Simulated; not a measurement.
Read the following structure.

```cif
data_structure
_symmetry_space_group_name_H-M 'P 1'
_symmetry_Int_Tables_number 1
_cell_length_a 2.8363
_cell_length_b 2.8363
_cell_length_c 9.3221
_cell_angle_alpha 90.000
_cell_angle_beta 90.000
_cell_angle_gamma 120.000
_cell_volume 64.95
loop_
_atom_site_label
_atom_site_type_symbol
_atom_site_fract_x
_atom_site_fract_y
_atom_site_fract_z
_atom_site_occupancy
Al1 Al 0.00000 0.00000 0.50000 1
Al2 Al 0.33333 0.66667 0.75000 1
Al3 Al 0.00000 0.00000 0.00000 1
Al4 Al 0.66667 0.33333 0.25000 1
```

**Characterise the structure given above.**

The element is aluminium. It is primitive hexagonal, space group P6_3/mmc (No. 194). This arrangement goes by the name double hexagonal close-packed (α-La type). The cell holds four atoms. About every Al there are twelve Al at 2.84 to 2.85 Å. The bonds build a three-dimensional framework.

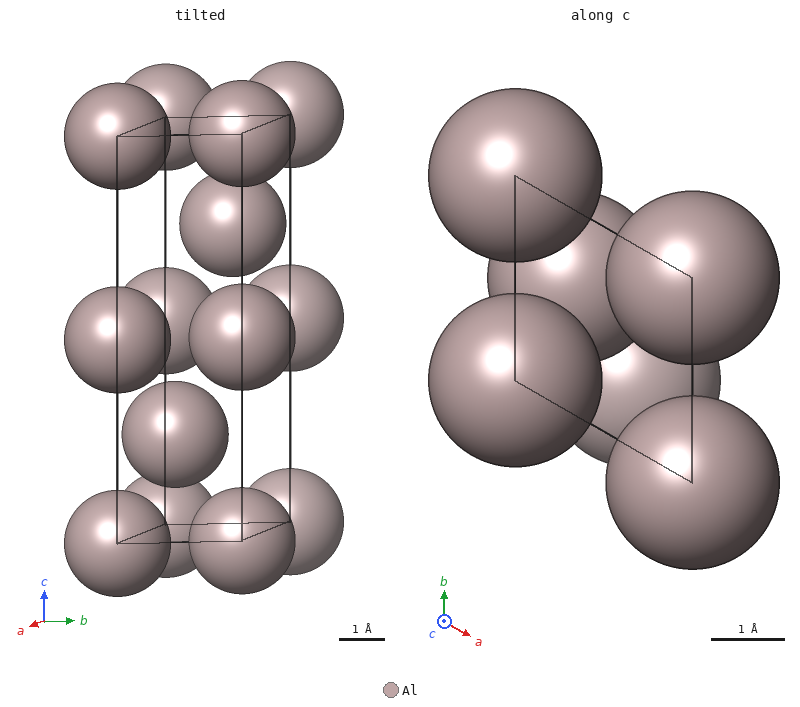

An orthographic space-filling view of the structure, slightly off an axis and along the c axis. One conventional unit cell is framed, with atoms on its boundary repeated.

Provenance: a structure listed in the Materials Project. Earlier steps of the study, as a rule a relaxation of our own, may have changed the cell and positions, so they can lie some per cent off the listed ones. It went into a calculation with the program.

Time and hardware: the PBEsol single point behind this (16 atoms in its input) took 26 s on 2 threads of AMD EPYC 9R45 (Zen 5), with a peak memory of 1.6 GiB. The command was `dft run input.yaml --threads 2 --pin off --max-ram 5120MiB --backend cpu --events-out ev --progress --plain --runs-dir out`. The host was shared, so the time is rough. The program was a development build.
